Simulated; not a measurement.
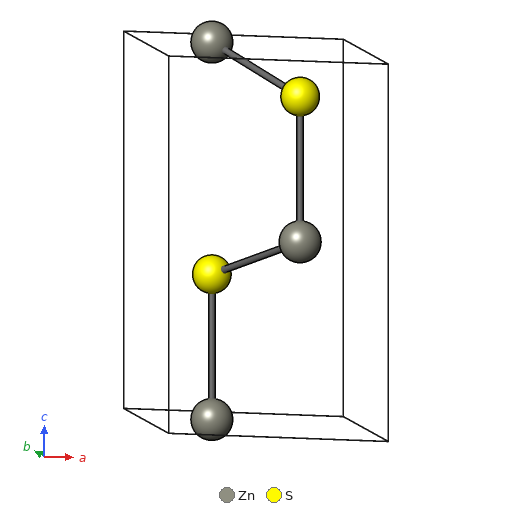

System: ZnS, space group P6_3mc (No. 186). The picture shows the cell.

Starting cell:
```yaml
crystal:
  lattice:
    - [3.81100, 0.00000, 0.00000]
    - [-1.90550, 3.30042, 0.00000]
    - [0.00000, 0.00000, 6.23400]
  atoms:
    - { symbol: Zn, position: [0.66667, 0.33333, 0.50000] }
    - { symbol: Zn, position: [0.33333, 0.66667, 0.00000] }
    - { symbol: S, position: [0.66667, 0.33333, 0.88500] }
    - { symbol: S, position: [0.33333, 0.66667, 0.38500] }
```

Calculation: Born effective charges by linear response at the zone centre, in units of the proton charge, Cartesian axes of the given cell; plane-wave DFT, no spin polarisation. Level: PBEsol.

| setting | value |
| --- | --- |
| k mesh | 7×7×4 |
| occupations | fixed |
| potentials | built-in PAW |
| wave cutoff | 420 eV |
| density cutoff | 1680 eV |
| program settings | xc grid level 2, xc grid task dfpt_response |

Describe the result: the mean Born effective charge of each atom. The cases: Zn 1; Zn 2; S 1; S 2.

All are equal in size, 1.96 e, and the charges add up to 0.00 e. The diagonal components of each atom differ by at most 0.11 e. The Born charge xx, in e, is 1.918 for Zn 1, 1.918 for Zn 2, −1.918 for S 1 and −1.918 for S 2. The Born charge zz, in e, is 2.031 for Zn 1, 2.031 for Zn 2, −2.031 for S 1 and −2.031 for S 2.

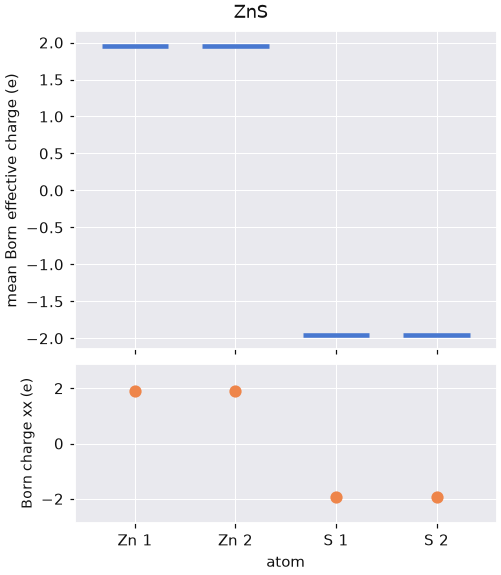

Timing: the PBEsol phonon run behind this took 3.3 min of wall time on 2 threads of Intel Xeon at 2.5 GHz (Skylake/Cascade Lake), with a peak memory of 0.88 GiB. The command was `dft run input.yaml --threads 2 --pin off --max-ram 5120MiB --backend cpu --events-out ev --progress --plain --runs-dir out`. The host was shared, so the time is rough. The program was a development build.
